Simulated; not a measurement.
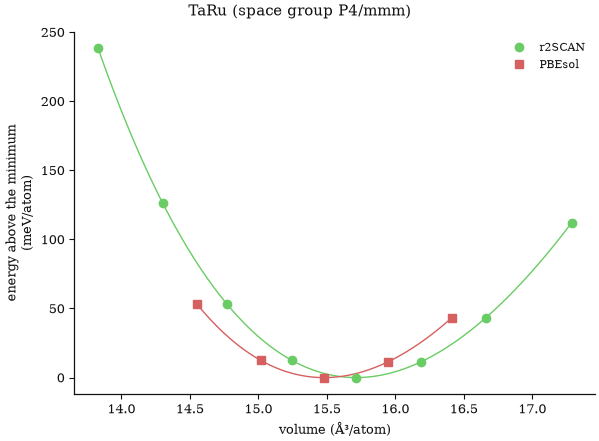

**Figure.** Energy above the minimum against volume, with one curve for each functional, for TaRu (space group P4/mmm).

Settings that differ: r2SCAN: wave cutoff 500 eV; PBEsol: wave cutoff 420 eV.

The fitted equilibrium volumes, smallest first, are PBEsol 15.48, r2SCAN 15.71 Å³/atom. The fitted bulk moduli, smallest first, are r2SCAN 270, PBEsol 274 GPa.

Method: third-order Birch-Murnaghan fit to density functional energies at scaled volumes of the given relaxed cell, shape and atoms relaxed at each volume (as far as symmetry leaves them free); energies count from the fitted minimum; plane waves with PAW datasets, Γ-centred k mesh. All runs: no spin polarisation.

```csv
setting,value
k mesh,14×14×12
occupations,Gaussian
smearing width,0.1 eV
```

Timing: 13 of the runs behind this (inputs of 2 atoms) took 15 s to 2.9 min of wall time each (median 40 s), on one thread of various Arm Neoverse and Intel Xeon processors. The hosts were shared, and the program was a development build.
